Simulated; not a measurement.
# What a change does: single-point calculation on Al₃O

System: Al₃O (slab, 4 atoms in the cell).
Method of run A: DFT, LDA, plane waves, PAW, no spin polarisation.

The structure derives from an entry of the Crystallography Open Database. Text and figures count atoms from 1; the logs count them from 0 in places.

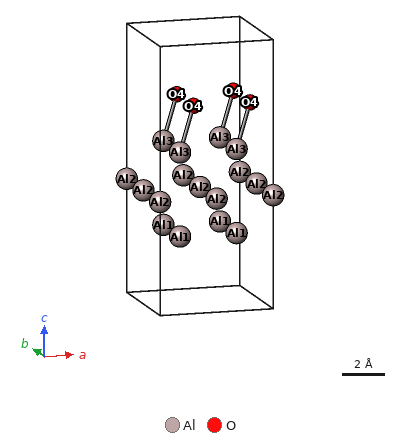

Figure 1. The structure as given in the input (ball-and-stick view of the 2 × 2 repeat of the cell, with the vacuum cut short, seen slightly off an axis; atoms are numbered from 1 in the order of the input).

## Input file, run A
```yaml
crystal:
  lattice:
    - [2.8168432364, 0.0, 0.0]
    - [0.0, 2.8168432364, 0.0]
    - [0.0, 0.0, 21.1042970937]
  atoms:
    - { symbol: Al, position: [0.5, 0.5, 0.1895348602] }
    - { symbol: Al, position: [0.0, 0.0, 0.2867549192] }
    - { symbol: Al, position: [0.5, 0.5, 0.3840117042] }
    - { symbol: O, position: [0.8333333333, 0.8333333333, 0.4802006458] }
basis:
  ecutwfc: 420
kpoints:
  mp_grid: { grid: [9, 9, 1] }
hamiltonian:
  xc: lda
scf:
  occupations: { method: gaussian, width: 0.1 }
  convergence: { dr2_threshold: 1.0e-06 }
output:
  forces: true
  eigenvalues: true
efield:
  axis: 3
  dipole_correction: true
  ramp_width: 0.04
```

Command:
```bash
dft run input.yaml --threads 1 --pin off --max-ram 3072MiB --backend cpu --events-out ev --progress --plain --runs-dir out
```

Hardware: 1 thread of Arm Neoverse V2, 24 GiB of memory available, shared host.

## Output, shortened to warnings, some set-up lines, iterations and results (run A)
```
Warning: scf.convergence.dr2_threshold = 1e-6 eV is looser than this run's default, which is 1e-7 eV or tighter. The error in the forces grows as the threshold's square root, so leave the key out unless less accurate forces are enough
Basis set: ecut = 420 eV, 3339 PW (Γ)
Symmetry: 2 space group operations
k-points: 25 of 81 (time reversal used)
Initial density: superposition of atomic densities (neutral atoms: chi_scale 0, normalization atom), corrected by the library's trained network
[...]
SCF iter   1: F=—  HF=-2088.742457 eV  |F-HF|=—  |Δ(HF+E_count)|=         —  Δρ=5.95e-3  dr2=9.47e-2  ethr=1.77e-3  p=-0.218 e·Å  D=-2.35e-1 V/Å  ΔV_dip=4.96 eV  …
SCF iter   2: F=—  HF=-2088.733013 eV  |F-HF|=—  |Δ(HF+E_count)|=   9.44e-3  Δρ=2.76e-3  dr2=9.88e-3  ethr=6.32e-4  p=-0.210 e·Å  D=-2.27e-1 V/Å  ΔV_dip=4.79 eV  …
SCF iter   3: F=—  HF=-2088.731821 eV  |F-HF|=—  |Δ(HF+E_count)|=   1.19e-3  Δρ=1.44e-3  dr2=6.85e-3  ethr=6.59e-5  p=-0.216 e·Å  D=-2.34e-1 V/Å  ΔV_dip=4.93 eV  …
SCF iter   4: F=—  HF=-2088.731703 eV  |F-HF|=—  |Δ(HF+E_count)|=   1.18e-4  Δρ=5.32e-4  dr2=7.06e-4  ethr=4.57e-5  p=-0.218 e·Å  D=-2.35e-1 V/Å  ΔV_dip=4.97 eV  …
SCF iter   5: F=—  HF=-2088.731618 eV  |F-HF|=—  |Δ(HF+E_count)|=   8.52e-5  Δρ=1.47e-4  dr2=4.54e-5  ethr=4.70e-6  p=-0.218 e·Å  D=-2.35e-1 V/Å  ΔV_dip=4.97 eV  …
SCF iter   6: F=—  HF=-2088.731622 eV  |F-HF|=—  |Δ(HF+E_count)|=   4.54e-6  Δρ=2.47e-5  dr2=1.84e-6  ethr=3.03e-7  p=-0.218 e·Å  D=-2.35e-1 V/Å  ΔV_dip=4.97 eV  …
SCF iter   7: F=-2088.731625 eV  HF=-2088.731625 eV  |F-HF|=2.46e-7  |Δ(HF+E_count)|=   2.59e-6  Δρ=1.33e-5  dr2=3.46e-7  ethr=6.67e-9  p=-0.218 e·Å  D=-2.35e-1 V/Å  …
SCF 1 converged in 7 iterations: F = -2088.731625 eV  dr2 = 3.46e-7
SCF converged after 7 iterations
Free energy (F): -2088.731625 eV
Harris-Foulkes:  -2088.731625 eV  (|F-HF|=2.46e-7)
Internal energy: -2088.714793 eV  (E = F + TS)
E sigma→0 (E₀):  -2088.723209 eV
Entropy (-TS):   -0.016832 eV (-4.208 meV/atom)
Fermi energy:    -2.027426 eV
Dipole field:    D = -0.235229 V/Å  (p = -0.217684 e·Å, saw-weighted, corrected)
Work function:   Φ+ = 9.2961 eV   Φ− = 4.3317 eV
Levels:          The Fermi level and band energies are counted from a zero that moves with the ramp; work functions are not
--- Per-component energies (eV) ---
  E_band       = -103.278877
  E_kinetic    = 227.785362
  E_local      = -3712.763595  (includes V_loc(G=0)·N_el)
  E_nonlocal   = 82.842399
  E_hartree    = 1757.498291
  E_xc         = -184.197405
  E_vxc        = -172.901821  (∫ρ·V_xc dr)
  E_paw        = -1473.967851  (= ΣΔE_a)
  E_vpaw       = -45.486009  (= ΣTr[D̂ρ^β])
  E_aug_tail   = 0.002199  (compensation charges beyond the density's cutoff)
  E_efield     = 0.025603  (sawtooth field / dipole correction)
  E_vefield    = 2.231012  (∫n·V_field dr)
  E_ewald      = 1213.796133
  E_core_change = 0.264071  (= ΣΔE_core)
  E_smearing   = -0.016832  (= −TS)
  E_closure    = 0.000000  (closes the sum)
  Σ components = -2088.731625   (vs F -2088.731625, Δ=0.00e0)
--- Forces (eV/Å), atoms counted from 1 ---
  atom   1  Al    -0.01150408    -0.01150408    -0.15867345
  atom   2  Al     0.03316140     0.03316140     0.22999507
  atom   3  Al     0.50746153     0.50746153     3.52898932
  atom   4  O     -0.52913474    -0.52913474    -3.59944966
  max |Σ_I F_I| component: 8.61e-4 eV/Å
```

For run B the input was changed thus:
```diff
-  convergence: { dr2_threshold: 1.0e-06 }
```

Predict how the results change.

Both reach the same energy, so the change doesn't alter the result. The SCF takes 8 iterations against 7.

## Output, shortened to warnings, some set-up lines, iterations and results (run B)
```
Basis set: ecut = 420 eV, 3339 PW (Γ)
Symmetry: 2 space group operations
k-points: 25 of 81 (time reversal used)
Initial density: superposition of atomic densities (neutral atoms: chi_scale 0, normalization atom), corrected by the library's trained network
[...]
SCF iter   1: F=—  HF=-2088.742457 eV  |F-HF|=—  |Δ(HF+E_count)|=         —  Δρ=5.95e-3  dr2=9.47e-2  ethr=1.77e-3  p=-0.218 e·Å  D=-2.35e-1 V/Å  ΔV_dip=4.96 eV  …
SCF iter   2: F=—  HF=-2088.733013 eV  |F-HF|=—  |Δ(HF+E_count)|=   9.44e-3  Δρ=2.76e-3  dr2=9.88e-3  ethr=6.32e-4  p=-0.210 e·Å  D=-2.27e-1 V/Å  ΔV_dip=4.79 eV  …
SCF iter   3: F=—  HF=-2088.731821 eV  |F-HF|=—  |Δ(HF+E_count)|=   1.19e-3  Δρ=1.44e-3  dr2=6.85e-3  ethr=6.59e-5  p=-0.216 e·Å  D=-2.34e-1 V/Å  ΔV_dip=4.93 eV  …
SCF iter   4: F=—  HF=-2088.731703 eV  |F-HF|=—  |Δ(HF+E_count)|=   1.18e-4  Δρ=5.32e-4  dr2=7.06e-4  ethr=4.57e-5  p=-0.218 e·Å  D=-2.35e-1 V/Å  ΔV_dip=4.97 eV  …
SCF iter   5: F=—  HF=-2088.731616 eV  |F-HF|=—  |Δ(HF+E_count)|=   8.67e-5  Δρ=1.47e-4  dr2=4.54e-5  ethr=4.70e-6  p=-0.218 e·Å  D=-2.35e-1 V/Å  ΔV_dip=4.97 eV  …
SCF iter   6: F=—  HF=-2088.731622 eV  |F-HF|=—  |Δ(HF+E_count)|=   6.02e-6  Δρ=2.47e-5  dr2=1.84e-6  ethr=3.03e-7  p=-0.218 e·Å  D=-2.35e-1 V/Å  ΔV_dip=4.97 eV  …
SCF iter   7: F=—  HF=-2088.731625 eV  |F-HF|=—  |Δ(HF+E_count)|=   2.58e-6  Δρ=1.31e-5  dr2=3.35e-7  ethr=1.23e-8  p=-0.218 e·Å  D=-2.35e-1 V/Å  ΔV_dip=4.97 eV  …
SCF iter   8: F=-2088.731625 eV  HF=-2088.731625 eV  |F-HF|=1.36e-8  |Δ(HF+E_count)|=   3.33e-8  Δρ=2.60e-6  dr2=1.07e-8  ethr=6.67e-10  p=-0.218 e·Å  D=-2.36e-1 V/Å  …
SCF 1 converged in 8 iterations: F = -2088.731625 eV  dr2 = 1.07e-8
SCF converged after 8 iterations
Free energy (F): -2088.731625 eV
Harris-Foulkes:  -2088.731625 eV  (|F-HF|=1.36e-8)
Internal energy: -2088.714793 eV  (E = F + TS)
E sigma→0 (E₀):  -2088.723209 eV
Entropy (-TS):   -0.016832 eV (-4.208 meV/atom)
Fermi energy:    -2.027611 eV
Dipole field:    D = -0.235462 V/Å  (p = -0.217899 e·Å, saw-weighted, corrected)
Work function:   Φ+ = 9.2990 eV   Φ− = 4.3297 eV
Levels:          The Fermi level and band energies are counted from a zero that moves with the ramp; work functions are not
--- Per-component energies (eV) ---
  E_band       = -103.281166
  E_kinetic    = 227.788468
  E_local      = -3712.773945  (includes V_loc(G=0)·N_el)
  E_nonlocal   = 82.843916
  E_hartree    = 1757.505373
  E_xc         = -184.197745
  E_vxc        = -172.902299  (∫ρ·V_xc dr)
  E_paw        = -1473.968916  (= ΣΔE_a)
  E_vpaw       = -45.487019  (= ΣTr[D̂ρ^β])
  E_aug_tail   = 0.002199  (compensation charges beyond the density's cutoff)
  E_efield     = 0.025654  (sawtooth field / dipole correction)
  E_vefield    = 2.233271  (∫n·V_field dr)
  E_ewald      = 1213.796133
  E_core_change = 0.264071  (= ΣΔE_core)
  E_smearing   = -0.016832  (= −TS)
  E_closure    = -0.000000  (closes the sum)
  Σ components = -2088.731625   (vs F -2088.731625, Δ=0.00e0)
--- Forces (eV/Å), atoms counted from 1 ---
  atom   1  Al    -0.01150737    -0.01150737    -0.15871303
  atom   2  Al     0.03316805     0.03316805     0.23002816
  atom   3  Al     0.50747276     0.50747276     3.52917258
  atom   4  O     -0.52913917    -0.52913917    -3.59965866
  max |Σ_I F_I| component: 8.29e-4 eV/Å
```

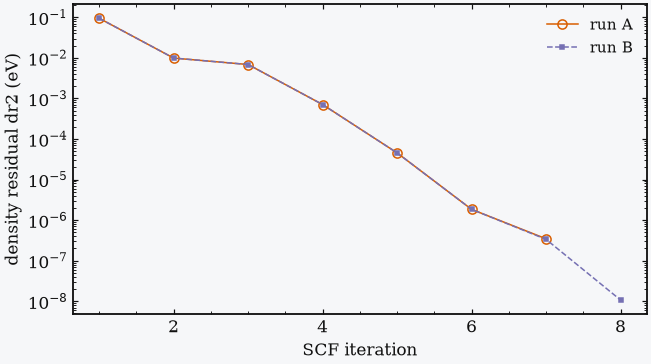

Figure 2. Convergence of the two runs: density residual dr2 against the SCF iteration. Run A takes 7 iterations in all, and run B takes 8.

## The two runs side by side

| quantity | run A | run B |
| --- | --- | --- |
| outcome | converged | converged |
| free energy per atom (eV) | −522.1829 | −522.1829 |
| energy per atom, smearing taken to zero (eV) | −522.1808 | −522.1808 |
| gap on the mesh (eV) | 0.00 | 0.00 |
| largest force (eV/Å) | 3.676 | 3.677 |
| SCF iterations | 7 | 8 |
| irreducible k-points | 25 | 25 |
| plane waves at Γ | 3339 | 3339 |
| work function (eV) | – | 9.30 |
| wall time (shared host) | 4.2 s | 4.3 s |

For both runs: The cell holds an odd number of electrons but the run has no spin polarisation. For run A: Warnings: the SCF threshold is loose for the printed forces.
